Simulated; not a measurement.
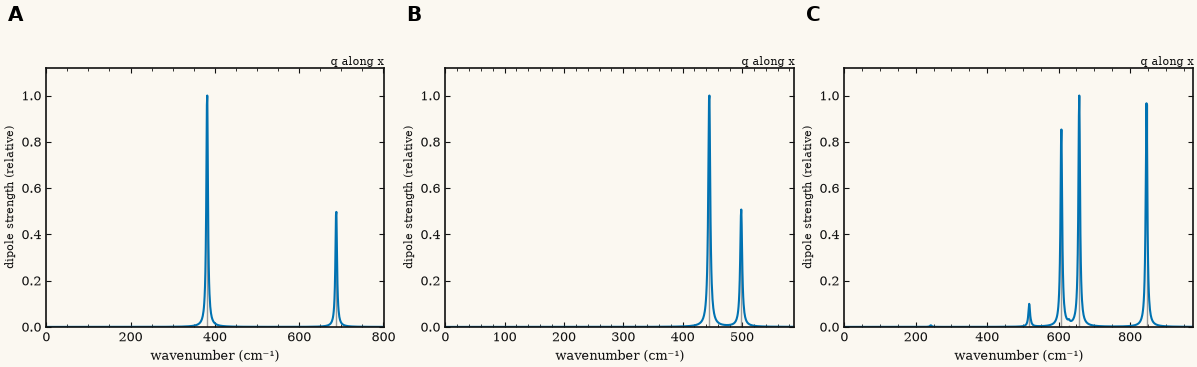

Each panel shows the polar optical modes, transverse and longitudinal, approaching the zone centre along x for one of these solids: Al₃GaN₄, P-43m (No. 215), 10.7 Å³/atom; AlP, F-43m (No. 216), 20.1 Å³/atom; MgO, Fm-3m (No. 225), 9.4 Å³/atom.

How it was computed, with an electronic-structure code: optical phonons of an insulator on the approach to the zone centre along x, y and z with the field of polar modes, imaginary frequencies are negative; plane waves with PAW datasets. Level: PBEsol, no spin polarisation.

### Which panel belongs to which solid?

A is MgO (strongest line at 381.6, highest clear line at 687.8 cm⁻¹); B is AlP (strongest line at 444.9, highest clear line at 498.7 cm⁻¹); C is Al₃GaN₄ (strongest line at 657.8, highest clear line at 846.2 cm⁻¹).

For AlP, limits of the calculation: response not fully shown to be converged on the k mesh.

Run times: 3 timed runs behind this (PBEsol phonon) took 8.7 s to 2.2 min of wall time each, on 1 to 2 threads of AMD EPYC (Zen 3) or Intel Xeon at 2.7 GHz. The hosts were shared, and the program was a development build.
